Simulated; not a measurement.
**What a change does: single-point calculation on Cu**

System: Cu (1 atom in the cell).
Method of run 1: DFT r2SCAN, scalar-relativistic, plane waves, PAW, no spin polarisation.

The structure derives from an entry of the Crystallography Open Database. Text and figures count atoms from 1; the logs count them from 0 in places.

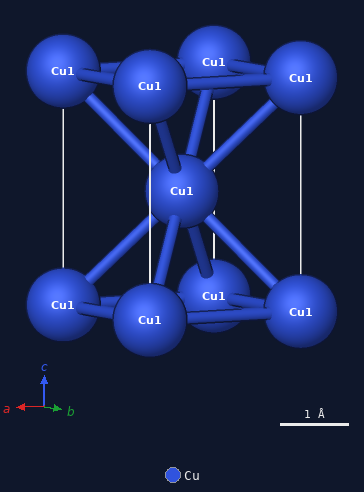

**Figure 1.** The input geometry (ball-and-stick view of the cell 2 times as large as that of the calculation, set on its symmetry axes, seen at an oblique angle; atoms are numbered from 1 in the order of the input). An atom can appear more than once, as a periodic image.

**The input, run 1**
```yaml
crystal:
  lattice:
    - [0.0, 1.8346125, 1.753275]
    - [1.8346125, 0.0, 1.753275]
    - [1.8346125, 1.8346125, 0.0]
  atoms:
    - { symbol: Cu, position: [0.0, 0.0, 0.0] }
basis:
  ecutwfc: 500
kpoints:
  mp_grid: { grid: [22, 22, 22] }
hamiltonian:
  xc: r2scan
scf:
  occupations: { method: gaussian, width: 0.15 }
output:
  forces: true
  stress: true
  eigenvalues: true
```

Launched with:
```bash
dft run input.yaml --threads 1 --pin off --max-ram 2560MiB --backend cpu --events-out ev --progress --plain --runs-dir out
```

Hardware: 1 thread of Intel Xeon @ 2.50GHz (Skylake/Cascade Lake), 189 GiB of memory available, shared host.

**Output, shortened to warnings, some set-up lines, iterations and results (run 1)**
```
Basis set: ecut = 500 eV, 315 PW (Γ), exchange–correlation on 80×80×80 points (64 copies of the dense FFT grid, shifted against one another)
Symmetry: 16 space group operations
k-points: 834 of 10648
Initial density: superposition of atomic densities (neutral atoms: chi_scale 0, normalization atom), corrected by the library's trained network
[...]
SCF iter   1: F=—  HF=-6631.251561 eV  |F-HF|=—  |Δ(HF+E_count)|=         —  Δρ=4.05e-2  dr2=1.06e-1  dr2_τ=8.39e-4  ethr=1.77e-3  ⟨swp⟩=5.0  Hψ=57432  notcnv=0
SCF iter   2: F=—  HF=-6631.264589 eV  |F-HF|=—  |Δ(HF+E_count)|=   1.30e-2  Δρ=4.06e-2  dr2=1.05e-1  dr2_τ=1.12e-3  ethr=5.58e-4  ⟨swp⟩=2.2  Hψ=26310  notcnv=0  defer=325
SCF iter   3: F=—  HF=-6631.232419 eV  |F-HF|=—  |Δ(HF+E_count)|=   3.22e-2  Δρ=3.26e-3  dr2=7.24e-4  dr2_τ=5.40e-6  ethr=5.54e-4  ⟨swp⟩=2.2  Hψ=19843  notcnv=0  defer=325
SCF iter   4: F=—  HF=-6631.232352 eV  |F-HF|=—  |Δ(HF+E_count)|=   6.66e-5  Δρ=7.00e-4  dr2=4.17e-5  dr2_τ=8.41e-7  ethr=3.81e-6  ⟨swp⟩=1.9  Hψ=15563  notcnv=0  defer=325
SCF iter   5: F=—  HF=-6631.232351 eV  |F-HF|=—  |Δ(HF+E_count)|=   1.22e-6  Δρ=1.42e-4  dr2=1.61e-6  dr2_τ=2.62e-8  ethr=2.19e-7  ⟨swp⟩=2.2  Hψ=15361  notcnv=0  defer=325
SCF iter   6: F=-6631.232355 eV  HF=-6631.232355 eV  |F-HF|=4.27e-8  |Δ(HF+E_count)|=   3.32e-6  Δρ=2.53e-5  dr2=4.68e-8  dr2_τ=5.55e-10  ethr=5.26e-10  ⟨swp⟩=4.7  Hψ=54599  …
SCF 1 converged in 6 iterations: F = -6631.232355 eV  dr2 = 4.68e-8
SCF converged after 6 iterations
Free energy (F): -6631.232355 eV
Harris-Foulkes:  -6631.232355 eV  (|F-HF|=4.27e-8)
Internal energy: -6631.229698 eV  (E = F + TS)
E sigma→0 (E₀):  -6631.231026 eV
Entropy (-TS):   -0.002656 eV (-2.656 meV/atom)
Fermi energy:    16.575868 eV
--- Per-component energies (eV) ---
  E_band       = -385.961193
  E_kinetic    = 299.634853
  E_local      = -4059.989039  (includes V_loc(G=0)·N_el)
  E_nonlocal   = 395.700921
  E_hartree    = 1792.996003
  E_xc         = -83.638653
  E_vxc        = -124.422399  (∫ρ·V_xc dr)
  E_paw        = -1678.507068  (= ΣΔE_a)
  E_vpaw       = -491.848730  (= ΣTr[D̂ρ^β])
  E_aug_tail   = 0.000141  (compensation charges beyond the density's cutoff)
  E_vtau       = 8.952880  (kinetic-family band-sum trace: ∫τ·v_τ [+ j·A + Jᵃ·Aᵃ] dr)
  E_ewald      = -3297.125748
  E_core_change = -0.301108  (= ΣΔE_core)
  E_smearing   = -0.002656  (= −TS)
  E_closure    = 0.000000  (closes the sum)
  Σ components = -6631.232355   (vs F -6631.232355, Δ=0.00e0)
--- Forces (eV/Å), atoms counted from 1 ---
  atom   1  Cu    -0.00000000    -0.00000000     0.00000000
  max |Σ_I F_I| component: 2.28e-31 eV/Å
--- Stress (GPa, compression-positive) ---
       -5.373661      -0.000000       0.000000
       -0.000000      -5.373661       0.000000
        0.000000       0.000000      -3.198391
  P = ⅓ Tr σ = -4.6486 GPa (-46.486 kbar)
```

The input of run 2 differs as follows (lines with − go, lines with + come):
```diff
-    - [0.0, 1.8346125, 1.753275]
-    - [1.8346125, 0.0, 1.753275]
+    - [0.0, 1.8346125, 1.861725]
+    - [1.8346125, 0.0, 1.861725]
```

What does this change do to the results?

With the same functional and potentials, run 2 lies 36.4 meV per atom higher. The pressure goes from −4.65 to −11.79 GPa. The volume per atom goes from 11.80 to 12.53 Å³. The number of SCF iterations is the same. The plane waves at Γ go from 315 to 331.

**Output, shortened to warnings, some set-up lines, iterations and results (run 2)**
```
Basis set: ecut = 500 eV, 331 PW (Γ), exchange–correlation on 80×80×80 points (64 copies of the dense FFT grid, shifted against one another)
Symmetry: 16 space group operations
k-points: 834 of 10648
Initial density: superposition of atomic densities (neutral atoms: chi_scale 0, normalization atom), corrected by the library's trained network
[...]
SCF iter   1: F=—  HF=-6631.216333 eV  |F-HF|=—  |Δ(HF+E_count)|=         —  Δρ=4.05e-2  dr2=1.14e-1  dr2_τ=1.01e-3  ethr=1.77e-3  ⟨swp⟩=5.0  Hψ=56827  notcnv=0
SCF iter   2: F=—  HF=-6631.234025 eV  |F-HF|=—  |Δ(HF+E_count)|=   1.77e-2  Δρ=4.37e-2  dr2=1.31e-1  dr2_τ=1.17e-3  ethr=6.01e-4  ⟨swp⟩=2.1  Hψ=26049  notcnv=0  defer=324
SCF iter   3: F=—  HF=-6631.196208 eV  |F-HF|=—  |Δ(HF+E_count)|=   3.78e-2  Δρ=7.30e-4  dr2=1.73e-5  dr2_τ=9.64e-6  ethr=6.01e-4  ⟨swp⟩=2.3  Hψ=20232  notcnv=0  defer=324
SCF iter   4: F=—  HF=-6631.196005 eV  |F-HF|=—  |Δ(HF+E_count)|=   2.03e-4  Δρ=1.19e-3  dr2=1.19e-4  dr2_τ=1.33e-6  ethr=9.11e-8  ⟨swp⟩=2.1  Hψ=21529  notcnv=0  defer=324
SCF iter   5: F=—  HF=-6631.195995 eV  |F-HF|=—  |Δ(HF+E_count)|=   1.03e-5  Δρ=1.55e-4  dr2=2.27e-6  dr2_τ=3.77e-8  ethr=9.11e-8  ⟨swp⟩=2.0  Hψ=15962  notcnv=0  defer=324
SCF iter   6: F=-6631.195999 eV  HF=-6631.195999 eV  |F-HF|=3.02e-8  |Δ(HF+E_count)|=   4.67e-6  Δρ=2.44e-5  dr2=4.37e-8  dr2_τ=9.28e-10  ethr=5.26e-10  ⟨swp⟩=4.8  Hψ=57102  …
SCF 1 converged in 6 iterations: F = -6631.195999 eV  dr2 = 4.37e-8
SCF converged after 6 iterations
Free energy (F): -6631.195999 eV
Harris-Foulkes:  -6631.195999 eV  (|F-HF|=3.02e-8)
Internal energy: -6631.193283 eV  (E = F + TS)
E sigma→0 (E₀):  -6631.194641 eV
Entropy (-TS):   -0.002717 eV (-2.717 meV/atom)
Fermi energy:    15.319881 eV
--- Per-component energies (eV) ---
  E_band       = -406.525551
  E_kinetic    = 298.945327
  E_local      = -4170.174451  (includes V_loc(G=0)·N_el)
  E_nonlocal   = 396.449955
  E_hartree    = 1838.175172
  E_xc         = -83.083701
  E_vxc        = -123.571405  (∫ρ·V_xc dr)
  E_paw        = -1679.321517  (= ΣΔE_a)
  E_vpaw       = -493.388563  (= ΣTr[D̂ρ^β])
  E_aug_tail   = 0.000126  (compensation charges beyond the density's cutoff)
  E_vtau       = 8.880728  (kinetic-family band-sum trace: ∫τ·v_τ [+ j·A + Jᵃ·Aᵃ] dr)
  E_ewald      = -3231.883086
  E_core_change = -0.301108  (= ΣΔE_core)
  E_smearing   = -0.002717  (= −TS)
  E_closure    = 0.000000  (closes the sum)
  Σ components = -6631.195999   (vs F -6631.195999, Δ=0.00e0)
--- Forces (eV/Å), atoms counted from 1 ---
  atom   1  Cu    -0.00000000     0.00000000     0.00000000
  max |Σ_I F_I| component: 1.97e-31 eV/Å
--- Stress (GPa, compression-positive) ---
      -11.547746      -0.000000       0.000000
       -0.000000     -11.547746       0.000000
        0.000000       0.000000     -12.272859
  P = ⅓ Tr σ = -11.7895 GPa (-117.895 kbar)
```

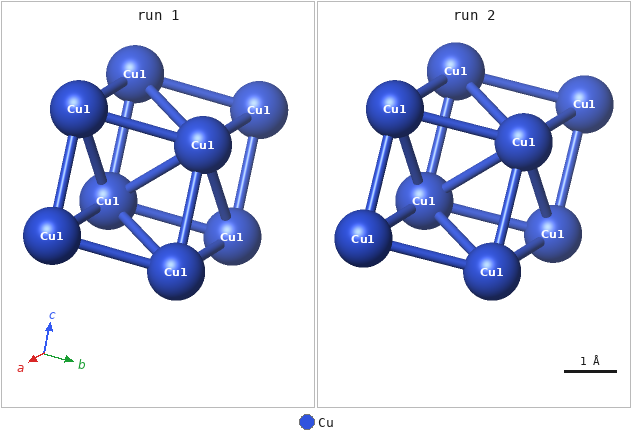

**Figure 2.** The two input geometries at one scale (ball-and-stick view of the reduced cell, seen slightly off an axis). The atoms keep their places relative to the cell (all moves are under 0.005 Å). Cell: a = b = c 2.538 → 2.614 Å (+3.0 %), α 92.6° → 89.2°, β 118.5° → 120.5°, γ 118.5° → 120.5°. Volume +6.2 %. Among the contacts that change: Cu1–Cu1 2.538 → 2.614 Å.

**The two runs side by side**

| quantity | run 1 | run 2 |
| --- | --- | --- |
| outcome | converged | converged |
| free energy per atom (eV) | −6631.2324 | −6631.1960 |
| energy per atom, smearing taken to zero (eV) | −6631.2310 | −6631.1946 |
| gap on the mesh (eV) | 0.00 | 0.00 |
| pressure (GPa) | −4.65 | −11.79 |
| volume per atom (Å³) | 11.80 | 12.53 |
| largest force (eV/Å) | 0.000 | 0.000 |
| SCF iterations | 6 | 6 |
| irreducible k-points | 834 | 834 |
| plane waves at Γ | 315 | 331 |
| wall time (shared host) | 33 s | 34 s |

For run 2: The cell is under a tension of 11.8 GPa at this level, so it is not at its volume of zero pressure.
